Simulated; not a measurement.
# Si$_{6}$N: geometry relaxation (part 3 of 3)

Continued. System: Si$_{6}$N (slab, 7 atoms in the cell). Method: DFT PBEsol, scalar-relativistic, plane waves, PAW, spin-polarised; cutoff 420 eV, 9×9×1 k-mesh, Gaussian smearing of 0.05 eV, collinear spins. The structure derives from an entry of the Crystallography Open Database. The input holds or restrains some coordinates. It belongs to a series of runs on one base structure; here: N put at a hollow Si-Si site.

Geometry of the input (Å; fractional positions):
```
3.8417  0.0000  0.0000
-1.9209  3.3270  0.0000
0.0000  0.0000  26.0577
Si 0.3333  0.6667  0.3262
Si 0.0000  0.0000  0.3563
Si 0.0000  0.0000  0.4466
Si 0.6667  0.3333  0.4759
Si 0.6667  0.3333  0.5685
Si 0.3333  0.6667  0.5944
N  0.0000  0.0000  0.5567
```

```
WARN: The output density's exchange-correlation potential varies sharply where the density is thin. Do not read a vacuum level from v_tot or v_xc, or from such a field of the output density. On a cell that repeats whose density bears no net charge and no dipole along the vacuum's axis use v_es (v_loc + v_h of the components); under efield.dipole_correction with no amplitude use v_es + v_field, which holds any external_charges[].barrier, or the levels of the report's work_function block, which leave it out; under a non-zero efield.amplitude the vacuum is tilted and has no level; on a cell that repeats and bears such a dipole with no correction it is tilted too, and efield.dipole_correction with no amplitude gives each side of its ramp a level where efield: is served; in a cell that repeats whose density bears a net charge (total_charge, or a fill off its count) it is curved and has none; of a slab under crystal.periodic whose density bears no net charge use v_es, which has a level on each side, short of where the two are joined; of another it falls or rises all the way out and has none; of a slab beside external_charges read slab_vacuum_level instead, which it has where they leave it neutral. The grid or the basis barely resolves most such structure, and the values can differ between equally converged runs; as a rule a tighter scf.convergence.dr2_threshold does not remove it. Where the density itself ripples (under the LDA too) a higher basis.ecutwfc lessens it. The files hold the spikes' plane waves up to the density's cutoff. Files: v_tot_of_output_density and the like, and their columns of v_z.tsv (output.write_potential); v_xc_of_output_density and the like, and their columns of v_comp_z.tsv (output.write_potential_components). Measured: with its Gaussian average of σ = 0.25 Å subtracted twice, the exchange-correlation potential is over 0.1 eV at 158 of the grid points where the equally averaged density (valence and model cores) is under 1e-3 e/Å³, and 0.390 eV at the most among them, at an averaged density of 1.2e-8 e/Å³. The input density's (outcome.potential() and, of a run that writes arrays, v_tot and v_xc) is over 0.1 eV, so measured, at 84 points of its own thin density, 0.300 eV at the most. See output.write_potential in the manual, Limitations
SCF converged after 9 iterations
Stability not checked: this state was not tested for a lower state beside it, because the mixer in use, unlike msr1, does not test its closes by its own steps (another_mixer; see scf.mixing.algorithm and scf.lower_state_search)
Magnetization: 0.9883 μB (14.9941 up, 14.0059 down)
Absolute magnetization: 1.0199 μB (∫|ρ↑−ρ↓|, with the PAW one-centre terms)
Spin contamination: 0.0089 ħ² per cell (⟨S²⟩ above its minimum at these occupations)
Per-site moments (μB) at R_I (Å): [(0.2169273231583362, 0.9704316147696357), (0.028986939860323826, 0.9704316147696357), (0.04676115817832067, 0.966691971116091), (0.020555327523981905, 0.966691971116091), (0.007083780198691739, 0.9327529272927092), (0.024167897489827034, 0.989701323974251), (0.03192750739527826, 0.9327529272927092)]
Free energy (F): -4102.583084 eV
Harris-Foulkes:  -4102.583084 eV  (|F-HF|=2.76e-10)
Internal energy: -4102.582147 eV  (E = F + TS)
E sigma→0 (E₀):  -4102.582616 eV
Entropy (-TS):   -0.000937 eV (-0.134 meV/atom)
Fermi energy:    -0.360589 eV
Dipole field:    D = -0.005478 V/Å  (p = -0.010083 e·Å, saw-weighted, corrected)
Work function:   Φ+ = 4.7007 eV   Φ− = 4.5580 eV
Levels:          The Fermi level and band energies are counted from a zero that moves with the ramp; work functions are not
--- Per-component energies (eV) ---
  E_band       = -170.255937
  E_kinetic    = 356.873425
  E_local      = -10754.289809  (includes V_loc(G=0)·N_el)
  E_nonlocal   = 202.130053
  E_hartree    = 5202.775496
  E_xc         = -382.918497
  E_vxc        = -350.518041  (∫ρ·V_xc dr)
  E_paw        = -3112.368324  (= ΣΔE_a)
  E_vpaw       = -30.106182  (= ΣTr[D̂ρ^β])
  E_aug_tail   = 0.000117  (compensation charges beyond the density's cutoff)
  E_efield     = 0.000028  (sawtooth field / dipole correction)
  E_vefield    = 0.103234  (∫n·V_field dr)
  E_ewald      = 4384.997901
  E_core_change = 0.217463  (= ΣΔE_core)
  E_smearing   = -0.000937  (= −TS)
  E_closure    = -0.000000  (closes the sum)
  Σ components = -4102.583084   (vs F -4102.583084, Δ=0.00e0)
--- Forces (eV/Å), atoms counted from 1 ---
  atom   1  Si     0.00000000     0.00000000     0.48634319
  atom   2  Si     0.00000000    -0.00000000    -0.65927066
  atom   3  Si     0.00000000     0.00000000     0.17266029
  atom   4  Si     0.00000000    -0.00000000    -0.00294229
  atom   5  Si     0.00000000     0.00000000     0.00298193
  atom   6  Si     0.00000000    -0.00000000    -0.00133444
  atom   7  N      0.00000000    -0.00000000     0.00158872
  max |Σ_I F_I| component: 2.68e-5 eV/Å
--- Band table (eV; the first three rows and the last of 24) ---
  k-point 0 ↑: bands = ["-15.9423", "-12.0924", "-10.8961", "-7.3133", "-7.1117", "-5.0402", "-4.4350", "-4.4350", "-2.1515", "-1.5327", "-1.5327", "-0.9455", "-0.9455", "-0.8094", "-0.5162", "-0.5162", "-0.2917", "1.1954", "2.0351", "2.2121", "2.4499", "2.4499", "2.9076"]
  k-point 1 ↑: bands = ["-15.8444", "-11.9511", "-10.7569", "-7.5643", "-7.1904", "-5.1736", "-4.6684", "-4.1154", "-2.6421", "-2.1948", "-1.8093", "-1.6451", "-1.3634", "-1.0827", "-0.4878", "-0.1887", "-0.1510", "1.7190", "2.1636", "2.7294", "2.7726", "3.1257", "3.2865"]
  k-point 2 ↑: bands = ["-15.5712", "-11.5361", "-10.3553", "-8.4810", "-6.9767", "-5.3109", "-5.1272", "-4.3665", "-3.7864", "-3.4540", "-2.3405", "-1.9868", "-1.5169", "-1.3202", "-0.6767", "-0.0067", "0.7597", "1.2819", "1.8948", "2.8972", "3.3358", "3.5669", "4.2612"]
  k-point 11 ↓: bands = ["-14.6498", "-9.7576", "-9.1224", "-9.0216", "-7.9372", "-7.6019", "-7.1611", "-4.7340", "-4.5715", "-3.6473", "-3.4878", "-2.6253", "-2.5679", "-0.2832", "0.1932", "0.2942", "1.0751", "1.4909", "2.6109", "3.0444", "3.4428", "4.6738", "5.3663"]
--- Relaxed structure (9 steps of the walk, 8 accepted, 0 SCFs on fresh bases) ---
  F+E_penalty+E_count = -4102.58308448 eV   max|allowed force component| = 2.982e-3 eV/Å
  atoms:
    - { symbol: Si, position: [0.33333333333333326, 0.6666666666666665, 0.3261993600999999] }
    - { symbol: Si, position: [0.0, 0.0, 0.3562936365999999] }
    - { symbol: Si, position: [0.0, 0.0, 0.44657646639999987] }
    - { symbol: Si, position: [0.6666666666666665, 0.33333333333333326, 0.4756103330299025] }
    - { symbol: Si, position: [0.6666666666666665, 0.33333333333333326, 0.5661328803466301] }
    - { symbol: Si, position: [0.33333333333333326, 0.6666666666666665, 0.6181230362558758] }
    - { symbol: N, position: [1.4927050624049024e-33, 4.322263780416142e-33, 0.5830148432763442] }
--- Löwdin populations: 7 sites ---
  site symbol       q [e]    m [muB]
     0     Si      3.9449     0.7036
     1     Si      3.9716     0.0025
     2     Si      3.9248     0.0929
     3     Si      3.9853     0.0441
     4     Si      3.5394     0.0133
     5     Si      3.6189     0.0793
     6      N      5.6444     0.0364
  spilling = 0.012783 (of n_electrons = 29.000000)
```

File populations.tsv:
```
# site	symbol	l	j	q_up	q_dn
# orbitals = lowdin
# n_electrons = 29.000000
# spilling = 0.012783
0	Si	0_3S	-	0.706386	0.623070
0	Si	1_3P	-	1.617884	0.997607
1	Si	0_3S	-	0.593055	0.596916
1	Si	1_3P	-	1.393995	1.387610
2	Si	0_3S	-	0.609177	0.591309
2	Si	1_3P	-	1.399673	1.324614
3	Si	0_3S	-	0.601033	0.593718
3	Si	1_3P	-	1.413677	1.376877
4	Si	0_3S	-	0.650355	0.646491
4	Si	1_3P	-	1.125994	1.116534
5	Si	0_3S	-	0.855346	0.851112
5	Si	1_3P	-	0.993768	0.918686
6	N	0_2S	-	0.912177	0.909715
6	N	1_2P	-	1.928225	1.894278
```

Trajectory as extended XYZ (Å, eV, eV/Å), 9 frames, from step=1 to step=9:
```
7
Lattice="3.8417 0.0000 0.0000 -1.9209 3.3270 0.0000 0.0000 0.0000 26.0577" Properties=species:S:1:pos:R:3:forces:R:3 step=1 energy=-4102.00989
Si    0.0000    2.2180    8.5000    0.0000   0.0000   0.5626
Si    0.0000    0.0000    9.2842    0.0000   0.0000  -0.8117
Si    0.0000    0.0000   11.6367    0.0000   0.0000   0.4954
Si    1.9209    1.1090   12.4013    0.0000   0.0000  -0.1800
Si    1.9209    1.1090   14.8134    0.0000   0.0000  -1.0515
Si    0.0000    2.2180   15.4874    0.0000   0.0000   1.0412
N     0.0000    0.0000   14.5074    0.0000   0.0000  -0.0559
7
Lattice="3.8417 0.0000 0.0000 -1.9209 3.3270 0.0000 0.0000 0.0000 26.0577" Properties=species:S:1:pos:R:3:forces:R:3 step=2 energy=-4102.13970
Si    0.0000    2.2180    8.5000    0.0000   0.0000   0.5502
Si    0.0000    0.0000    9.2842    0.0000   0.0000  -0.8365
Si    0.0000    0.0000   11.6367    0.0000   0.0000   0.3177
Si    1.9209    1.1090   12.3624    0.0000   0.0000   0.0026
Si    1.9209    1.1090   14.7655    0.0000   0.0000  -0.9015
Si    0.0000    2.2180   15.5731    0.0000   0.0000   0.7646
N     0.0000    0.0000   14.5112    0.0000   0.0000   0.1025
7
Lattice="3.8417 0.0000 0.0000 -1.9209 3.3270 0.0000 0.0000 0.0000 26.0577" Properties=species:S:1:pos:R:3:forces:R:3 step=3 energy=-4102.25912
Si    0.0000    2.2180    8.5000    0.0000   0.0000   0.4986
Si    0.0000    0.0000    9.2842    0.0000   0.0000  -0.7422
Si    0.0000    0.0000   11.6367    0.0000   0.0000   0.0342
Si    1.9209    1.1090   12.3530    0.0000   0.0000  -0.8145
Si    1.9209    1.1090   14.6301    0.0000   0.0000   0.4527
Si    0.0000    2.2180   15.7677    0.0000   0.0000   0.0006
N     0.0000    0.0000   14.5693    0.0000   0.0000   0.5701
7
Lattice="3.8417 0.0000 0.0000 -1.9209 3.3270 0.0000 0.0000 0.0000 26.0577" Properties=species:S:1:pos:R:3:forces:R:3 step=4 energy=-4102.41015
Si    0.0000    2.2180    8.5000    0.0000   0.0000   0.4602
Si    0.0000    0.0000    9.2842    0.0000   0.0000  -0.7438
Si    0.0000    0.0000   11.6367    0.0000   0.0000  -0.2913
Si    1.9209    1.1090   12.2950    0.0000   0.0000   0.1394
Si    1.9209    1.1090   14.6333    0.0000   0.0000  -0.2380
Si    0.0000    2.2180   15.8980    0.0000   0.0000  -0.0976
N     0.0000    0.0000   14.7641    0.0000   0.0000   0.7710
7
Lattice="3.8417 0.0000 0.0000 -1.9209 3.3270 0.0000 0.0000 0.0000 26.0577" Properties=species:S:1:pos:R:3:forces:R:3 step=5 energy=-4102.52138
Si    0.0000    2.2180    8.5000    0.0000   0.0000   0.4761
Si    0.0000    0.0000    9.2842    0.0000   0.0000  -0.7749
Si    0.0000    0.0000   11.6367    0.0000   0.0000  -0.3775
Si    1.9209    1.1090   12.2796    0.0000   0.0000   0.2467
Si    1.9209    1.1090   14.6055    0.0000   0.0000   0.2265
Si    0.0000    2.2180   15.9693    0.0000   0.0000  -0.1546
N     0.0000    0.0000   14.9595    0.0000   0.0000   0.3575
7
Lattice="3.8417 0.0000 0.0000 -1.9209 3.3270 0.0000 0.0000 0.0000 26.0577" Properties=species:S:1:pos:R:3:forces:R:3 step=6 energy=-4102.57735
Si    0.0000    2.2180    8.5000    0.0000   0.0000   0.4788
Si    0.0000    0.0000    9.2842    0.0000   0.0000  -0.6757
Si    0.0000    0.0000   11.6367    0.0000   0.0000  -0.0051
Si    1.9209    1.1090   12.3638    0.0000   0.0000   0.0623
Si    1.9209    1.1090   14.7085    0.0000   0.0000   0.0733
Si    0.0000    2.2180   16.0371    0.0000   0.0000   0.1190
N     0.0000    0.0000   15.1548    0.0000   0.0000  -0.0534
7
Lattice="3.8417 0.0000 0.0000 -1.9209 3.3270 0.0000 0.0000 0.0000 26.0577" Properties=species:S:1:pos:R:3:forces:R:3 step=7 energy=-4102.56952 accepted=F
Si    0.0000    2.2180    8.5000    0.0000   0.0000   0.4809
Si    0.0000    0.0000    9.2842    0.0000   0.0000  -0.6455
Si    0.0000    0.0000   11.6367    0.0000   0.0000   0.2671
Si    1.9209    1.1090   12.4052    0.0000   0.0000   0.1962
Si    1.9209    1.1090   14.8018    0.0000   0.0000  -0.1062
Si    0.0000    2.2180   16.2198    0.0000   0.0000  -0.2080
N     0.0000    0.0000   15.2497    0.0000   0.0000   0.0153
7
Lattice="3.8417 0.0000 0.0000 -1.9209 3.3270 0.0000 0.0000 0.0000 26.0577" Properties=species:S:1:pos:R:3:forces:R:3 step=8 energy=-4102.58286
Si    0.0000    2.2180    8.5000    0.0000   0.0000   0.4878
Si    0.0000    0.0000    9.2842    0.0000   0.0000  -0.6551
Si    0.0000    0.0000   11.6367    0.0000   0.0000   0.2092
Si    1.9209    1.1090   12.4001    0.0000   0.0000  -0.0653
Si    1.9209    1.1090   14.7562    0.0000   0.0000   0.0097
Si    0.0000    2.2180   16.1101    0.0000   0.0000  -0.0054
N     0.0000    0.0000   15.1918    0.0000   0.0000   0.0192
7
Lattice="3.8417 0.0000 0.0000 -1.9209 3.3270 0.0000 0.0000 0.0000 26.0577" Properties=species:S:1:pos:R:3:forces:R:3 step=9 energy=-4102.58308
Si    0.0000    2.2180    8.5000    0.0000   0.0000   0.4863
Si    0.0000    0.0000    9.2842    0.0000   0.0000  -0.6593
Si    0.0000    0.0000   11.6367    0.0000   0.0000   0.1727
Si    1.9209    1.1090   12.3933    0.0000   0.0000  -0.0029
Si    1.9209    1.1090   14.7521    0.0000   0.0000   0.0030
Si    0.0000    2.2180   16.1069    0.0000   0.0000  -0.0013
N     0.0000    0.0000   15.1920    0.0000   0.0000   0.0016
```

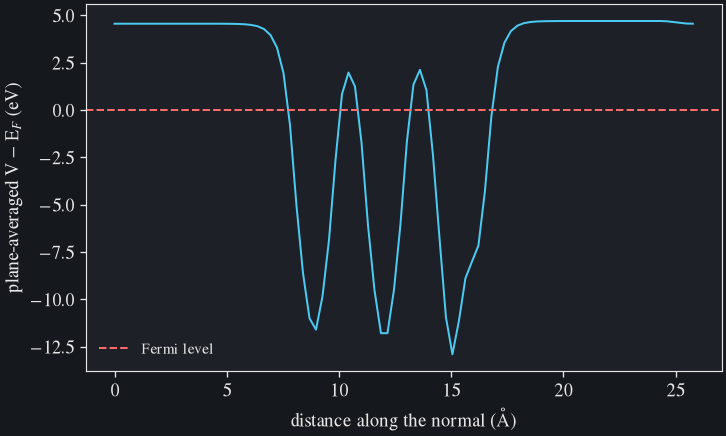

Fig. 1: Plane average of the electrostatic potential energy of an electron across the cell, from the Fermi level. The vacuum level lies 4.70 eV above the Fermi level on the upper side and 4.56 eV on the lower.

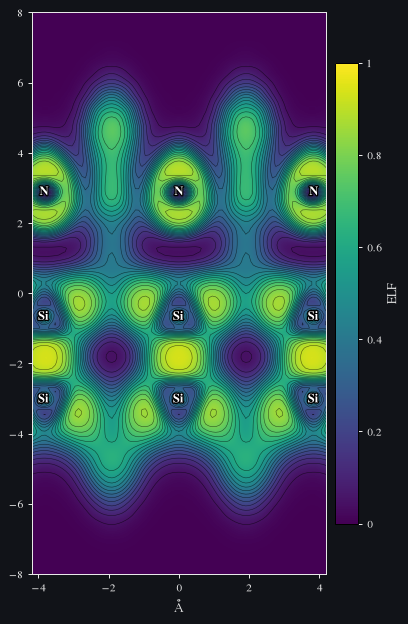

Fig. 2: ELF on the (100) plane of the calculation cell, a cut from vacuum to vacuum. The section cuts through Si and N sites. Si–Si (2.35 Å): the ELF peaks at about 0.95 between the atoms (localised, shared-pair bonding). The fields are those of the smooth PAW valence density.

Key numbers:

- outcome: converged under the restraints of the input
- electrons treated: 29
- free energy: −4102.5831 eV
- work function, top face: 4.70 eV
- work function, bottom face: 4.56 eV
- Fermi energy: −0.361 eV
- gap on the k-point mesh: none (metallic)
- net moment of the cell: 0.99 μB
- integrated absolute moment: 1.02 μB
- final volume: 333.06 Å³
- work function (upper face): 4.70 eV
- largest force (length of the vector) at the end, held atoms and coordinates included: 0.659 eV/Å
- wall time: 5.3 min
- peak memory: 0.6 GiB

Notes:

Warnings of the run: the exchange-correlation potential is rough where the density is thin.

Hardware: one thread of Intel Xeon at 2.7 GHz. The host was shared, and the program was a development build.
